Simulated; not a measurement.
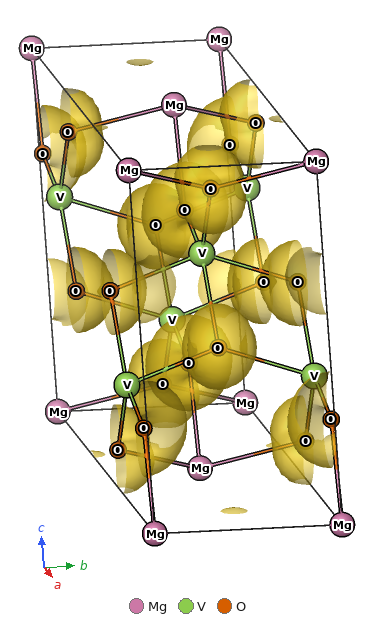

Figure. MgV2O6. Density of the Kohn–Sham states from −0.6 to 0.0 eV about the valence-band maximum (the top of the valence band), scaled to one electron a cell: yellow surface at 0.02 1/Å³, in the conventional cell seen slightly off an axis.

Space group C2/m; the calculation finds a residual pressure of about 3 GPa at this fixed cell; spin-polarised.

Method: DFT PBE, scalar-relativistic, plane waves, PAW.

The plotted fields are those of the smooth pseudo-waves, so they aren't physical inside the PAW spheres.

```
CELL_PARAMETERS angstrom
9.27900 0.00000 0.00000
0.00000 3.50200 0.00000
-2.49640 0.00000 6.25095
ATOMIC_POSITIONS crystal
Mg 0.50000 0.50000 0.00000
Mg 0.00000 0.00000 0.00000
V 0.80514 0.00000 0.34360
V 0.30514 0.50000 0.34360
V 0.69486 0.50000 0.65640
V 0.19486 0.00000 0.65640
O 0.96070 0.00000 0.27640
O 0.46070 0.50000 0.27640
O 0.53930 0.50000 0.72360
O 0.03930 0.00000 0.72360
O 0.69300 0.00000 0.56520
O 0.19300 0.50000 0.56520
O 0.80700 0.50000 0.43480
O 0.30700 0.00000 0.43480
O 0.65170 0.00000 0.11330
O 0.15170 0.50000 0.11330
O 0.84830 0.50000 0.88670
O 0.34830 0.00000 0.88670
```

Describe these states.

Answer. Löwdin projections on the PAW files' atomic orbitals give O 2p (over 95 %).
In space (atomic cells sized by Bader volumes) the density divides as O over 95 %, V little and Mg little.
Little of the density lies between the atoms' surroundings.

The run took 110 s on 2 threads of Arm Neoverse N1, on a shared host, peak memory 0.96 GiB.
